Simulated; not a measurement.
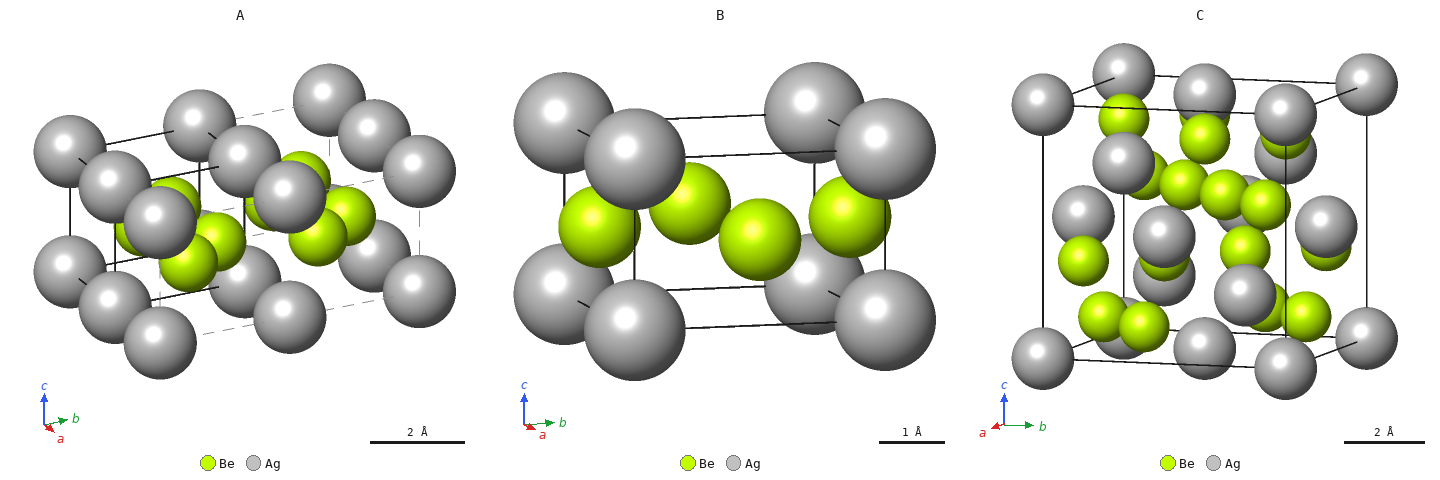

Three structures of Be2Ag, each relaxed to rest (conventional cells in solid outline, small ones repeated, each panel with its own scale). Method: DFT PBE, scalar-relativistic, plane waves, PAW, without spin polarisation.

Question: What are the structures shown?

Answer: A: AlB₂ type, P6/mmm; B: 3 atoms a cell on a primitive tetragonal lattice, P4/mmm; C: cubic Laves phase (C15, MgCu₂ type), Fd-3m.

Question: Which of these is lowest in energy, and how far above it do the others lie?

Answer: C, then A (+229 meV/atom) and B (+532 meV/atom), energies at zero smearing.

Question: Collect the results in a table.

Answer:
| panel | structure | E − E(lowest) (meV/atom) | volume (Å³/atom) | gap (eV) |
| --- | --- | --- | --- | --- |
| C | Fd-3m | 0 | 11.0 | metal |
| A | P6/mmm | 229 | 11.5 | metal |
| B | P4/mmm | 532 | 14.3 | metal |

Some of these may be structure types tried for this composition rather than known phases, and the most stable form need not be among them. Gaps are taken on the k-mesh, the band path or extra points of each run.

Run times: 3 timed runs behind this (PBE cell relaxation; inputs of 3 to 6 atoms) took 15 to 63 s of wall time each, on one thread of Arm Neoverse N1 or Arm Neoverse V2 (where recorded). Some hosts were shared, so the times are rough. The program was a development build.
